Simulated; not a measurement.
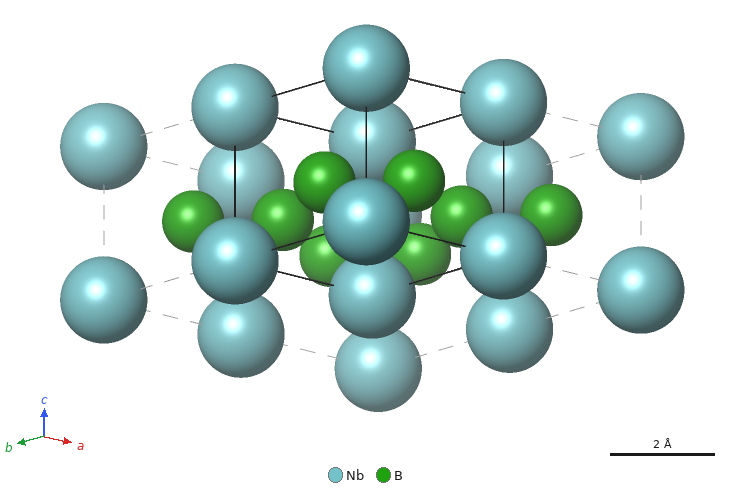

Shown here is a spheres-only view of the crystal, taken from a general direction. Shown are 2×2×1 repeats of the conventional unit cell, one of them outlined in solid lines.

NbB2, space group P6/mmm (No. 191), a = 3.00 Å, b = 3.00 Å, c = 3.36 Å, α = 90.00°, β = 90.00°, γ = 120.00°.

Calculation details: DFT LDA, scalar-relativistic, plane waves, PAW; a kinetic-energy cutoff of 420 eV, 18×18×14 k-mesh, Gaussian smearing of 0.15 eV, no spin polarisation.

What is the electronic character?

Answer. No gap: in this calculation bands cross the Fermi level.

Would the cell expand or shrink if it could?

Answer. The computed pressure is 9.8 GPa (compressed: it would expand). The stress isn't hydrostatic: its largest component is 14.5 GPa in size.

Provenance: a structure as deposited in the Crystallography Open Database. The cell was then strained or its atoms displaced on purpose. It went into a calculation with the program.

At this level of theory the cell isn't at rest (compressed, at 10 GPa), so its distances can differ from those at equilibrium, the more so the softer the solid.

The LDA single point behind this (3 atoms in its input) took 4.6 s of wall time on one thread (processor not recorded). The program was a development build.
